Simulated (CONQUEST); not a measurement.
TiPbO$_{3}$: single-point calculation at one volume of an equation of state

- system: TiPbO$_{3}$ (Pm-3m, 5 atoms in the cell)
- method: Kohn-Sham DFT of a periodic cell, PBEsol, PseudoDojo NC PBEsol, no spin polarisation (CONQUEST 1.3)

The structure derives from a Materials Project entry. It belongs to a series of runs on one base structure; here: volume scaled by 0.98.

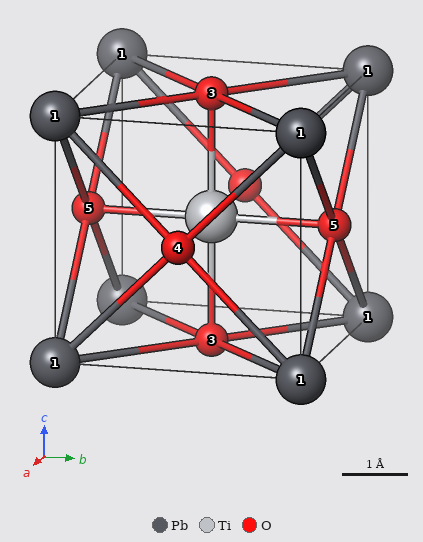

*The input geometry (ball-and-stick view of the cell of the calculation, seen slightly off an axis; atoms are numbered from 1 in the order of the input).*

**Input**
```
IO.Title TiPbO3
IO.Coordinates coords.dat
IO.FractionalAtomicCoords T
IO.Iprint 2
IO.Iprint_init 1
General.NumberOfSpecies 3
General.PseudopotentialType hamann
AtomMove.TypeOfRun static
AtomMove.FullStress T
Grid.PointsAlongX 48
Grid.PointsAlongY 48
Grid.PointsAlongZ 48
DM.SolutionMethod diagon
Diag.MPMesh T
Diag.GammaCentred T
Diag.MPMeshX 7
Diag.MPMeshY 7
Diag.MPMeshZ 7
Diag.kT 0.00183747
minE.SCTolerance 1e-6
SC.MaxIters 100
IO.AtomChargeOutput T
%block ChemicalSpeciesLabel
1 207.200 Pb
2 47.880 Ti
3 16.000 O
%endblock
```

Run on 1 thread of Intel Xeon (Granite Rapids), 16 GiB of memory available, shared host.

Command:
```bash
OMP_NUM_THREADS=1 Conquest
```

**Log**
```
Simulation cell dimensions:     7.4501 a0 x     7.4501 a0 x     7.4501 a0

      Atomic coordinates (a0)
         Atom         X         Y         Z  Species
            1    0.0000    0.0000    0.0000        1
            2    3.7250    3.7250    3.7250        2
            3    3.7250    3.7250    0.0000        3
            4    0.0000    3.7250    3.7250        3
            5    3.7250    0.0000    3.7250        3

         Monkhorst-Pack mesh:   7 x   7 x   7 gamma-centred
        This calculation includes non-local pseudopotentials,
         with a maximum core radius of      8.22691935

    Job title: TiPbO3
    Job to be run: static calculation

    Ground state search:
      Support functions represented with PAO basis
      1:1 PAO to SF mapping
      Non-spin-polarised electrons
      Solving for the K matrix using diagonalisation
      Using Fermi-Dirac smearing

    Integration grid size:     48 x   48 x   48

    Integration grid spacing:  0.155 a0 x 0.155 a0 x 0.155 a0

    Number of species:  3
    --------------------------------------------------------
    |   #  mass (au)  Charge (e)  SF Rad (a0)  NSF  Label  |
    --------------------------------------------------------
    |   1    207.200      14.000        7.760   18  Pb     |
    |   2     47.880      12.000        8.537   19  Ti     |
    |   3     16.000       6.000        5.122   13  O      |
    --------------------------------------------------------
          SCF tolerance:                 0.00000100
          SCF iterations:               100

    LibXC version:  6. 2. 2
    Using the GGA functional Perdew, Burke & Ernzerhof SOL
    Using the GGA functional Perdew, Burke & Ernzerhof SOL

           radial cut-off to be used is taken to be max PAO cut-off radius for this species:    7.541172

           greatest ang. mom. for making density from PAOs:  2

           radial cut-off to be used is taken to be max PAO cut-off radius for this species:    8.226919

           greatest ang. mom. for making density from PAOs:  2

           radial cut-off to be used is taken to be max PAO cut-off radius for this species:    4.856058

           greatest ang. mom. for making density from PAOs:  2
    Minimum blocs/proc is     1728. Maximum blocs/proc is     1728
    set_atom_dens: In set_atomic_density, electrons :      44.000000000000
 matrix_size & matrix_size_padH =           76          76

    Screened ion int: energy:    -138.284077096432 Ha

    new_SC_potl: Starting.  Tolerance:  0.10000E-05

    PulayMixSC: Starting Pulay mixing, A_up =  0.500 A_dn =  0.500
    PulayMixSC: Spin non-polarised calculation.
          Harris-Foulkes Energy            :      -179.382013516348167 Ha
          (TS=0 as O(N) or entropic contribution is negligible)
          DFT Total Energy                 :      -178.708861705413568 Ha
          Total number of electrons        :        44.000000000000611
    PulayMixSC: Pulay iteration     1 residual:              0.84473E-02
          Harris-Foulkes Energy            :      -179.415954750307719 Ha
          GroundState Energy (E-(1/2)TS)   :      -179.416674128044093 Ha
          Free Energy (E-TS)               :      -179.417393505780467 Ha
          DFT Total Energy                 :      -176.990091682957740 Ha
          Total number of electrons        :        44.000011519543072
    PulayMixSC: Pulay iteration     2 residual:              0.15636E-01
          Harris-Foulkes Energy            :      -179.215528124402823 Ha
          (TS=0 as O(N) or entropic contribution is negligible)
          DFT Total Energy                 :      -179.086282398359458 Ha
          Total number of electrons        :        44.000013277113396
    PulayMixSC: Pulay iteration     3 residual:              0.33739E-02
          Harris-Foulkes Energy            :      -179.187168850855528 Ha
          (TS=0 as O(N) or entropic contribution is negligible)
          DFT Total Energy                 :      -179.146677504494136 Ha
          Total number of electrons        :        44.000016046480845
    PulayMixSC: Pulay iteration     4 residual:              0.19630E-02
          Harris-Foulkes Energy            :      -179.176237236112399 Ha
          (TS=0 as O(N) or entropic contribution is negligible)
          DFT Total Energy                 :      -179.173461472939294 Ha
          Total number of electrons        :        44.000021622249889
    PulayMixSC: Pulay iteration     5 residual:              0.60503E-03
          Harris-Foulkes Energy            :      -179.175654293606584 Ha
          (TS=0 as O(N) or entropic contribution is negligible)
          DFT Total Energy                 :      -179.175567833493858 Ha
          Total number of electrons        :        44.000024034173130
    PulayMixSC: Pulay iteration     6 residual:              0.95965E-04
          Harris-Foulkes Energy            :      -179.175644794124480 Ha
          (TS=0 as O(N) or entropic contribution is negligible)
          DFT Total Energy                 :      -179.175595150710137 Ha
          Total number of electrons        :        44.000023961755588
    PulayMixSC: Pulay iteration     7 residual:              0.65432E-04
          Harris-Foulkes Energy            :      -179.175634039255954 Ha
          (TS=0 as O(N) or entropic contribution is negligible)
          DFT Total Energy                 :      -179.175633778964823 Ha
          Total number of electrons        :        44.000023966430618
    PulayMixSC: Pulay iteration     8 residual:              0.54696E-05
          Harris-Foulkes Energy            :      -179.175634008530636 Ha
          (TS=0 as O(N) or entropic contribution is negligible)
          DFT Total Energy                 :      -179.175633891670998 Ha
          Total number of electrons        :        44.000023969842218
    PulayMixSC: Pulay iteration     9 residual:              0.31353E-05
          Harris-Foulkes Energy            :      -179.175633982483134 Ha
          (TS=0 as O(N) or entropic contribution is negligible)
          DFT Total Energy                 :      -179.175633982485010 Ha
          Total number of electrons        :        44.000023965465509
    PulayMixSC: Pulay iteration    10 residual:              0.90833E-07
    PulayMixSC: Reached SCF tolerance of  0.90833E-07 after     10 iterations
      | Number of electrons      =        44.000024
      |* band energy as 2Tr[K.H] =       -34.660828846886645 Ha
      |  screened ion-ion energy =      -138.284077096432497 Ha
      |  Ha correction           =        -0.359121610702700 Ha
      |  XC correction           =        -5.871606472456635 Ha
      |* Harris-Foulkes energy   =      -179.175633982483134 Ha
      |* DFT total energy        =      -179.175633982485010 Ha
      |  estimated accuracy      =         0.000000000001876 Ha

    force: Forces on atoms (Ha/a0)
    force:  Atom   X              Y              Z
    force:     1  -0.0000000000  -0.0000000000  -0.0000000000
    force:     2  -0.0000000000   0.0000000000  -0.0000000000
    force:     3  -0.0000000000  -0.0000000000   0.0000000000
    force:     4   0.0000000000  -0.0000000000   0.0000000000
    force:     5   0.0000000000   0.0000000000  -0.0000000000

    force: Maximum force :        0.00000000(Ha/a0) on atom         2 in z direction
    force: Force Residual:        0.00000000 Ha/a0
    force: Total stress:          2.07805736     0.00000000     0.00000000 GPa
                             0.00000000     2.07805736     0.00000000
                             0.00000000     0.00000000     2.07805736
    force: Average pressure:     -2.07805736 GPa

    force: Finished force
    get_E_and_F: Change in energy during last step of electronic optimisation:  0.26048E-07

    BIBLIOGRAPHY: Please consider citing the following references in the conquest.bib file

    CONQUEST:         Bowler2002pt, Miyazaki2004, Nakata2020
    Basis:            Bowler2019
    DM:               Bowler:2006xr
    Pseudopotentials: Hamann2013, Bowler2019
    XC references from LibXC:
```

**File coords.dat**
```
    7.4500757088     0.0000000000     0.0000000000
    0.0000000000     7.4500757088     0.0000000000
    0.0000000000     0.0000000000     7.4500757088
5
  0.0000000000   0.0000000000   0.0000000000 1 T T T
  0.5000000000   0.5000000000   0.5000000000 2 T T T
  0.5000000000   0.5000000000   0.0000000000 3 T T T
  0.0000000000   0.5000000000   0.5000000000 3 T T T
  0.5000000000   0.0000000000   0.5000000000 3 T T T
```

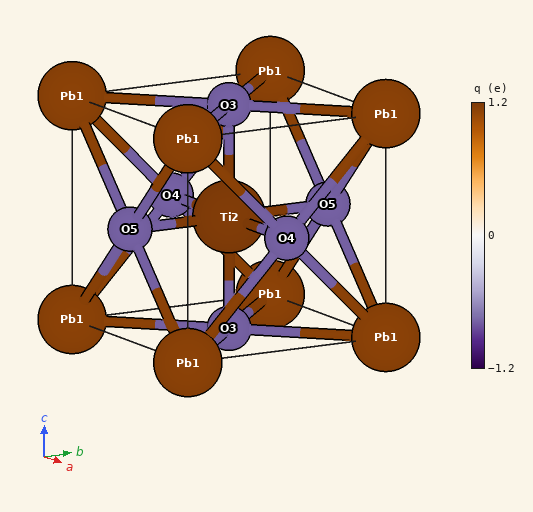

*Mulliken charges, as the colour of each atom (ball-and-stick view of the cell of the calculation, seen at an oblique angle; atoms are numbered from 1 in the order of the input).*

By element: Pb +1.13, Ti +1.19 and O −0.77 e.

**Summary**

| quantity | value |
| --- | --- |
| outcome | converged |
| space group (tolerance 0.01 Å) | Pm-3m (221) |
| electrons treated | 44 |
| free energy | −4875.6174 eV |
| Fermi energy | −6.402 eV |
| gap on the k-point mesh | 1.72 eV |
| pressure | −2.08 GPa |
| largest force (length of the vector) | under 0.001 eV/Å |
| wall time | 2.8 min |
| peak memory | 1.1 GiB |

Spin–orbit coupling is left out, which matters for Pb.
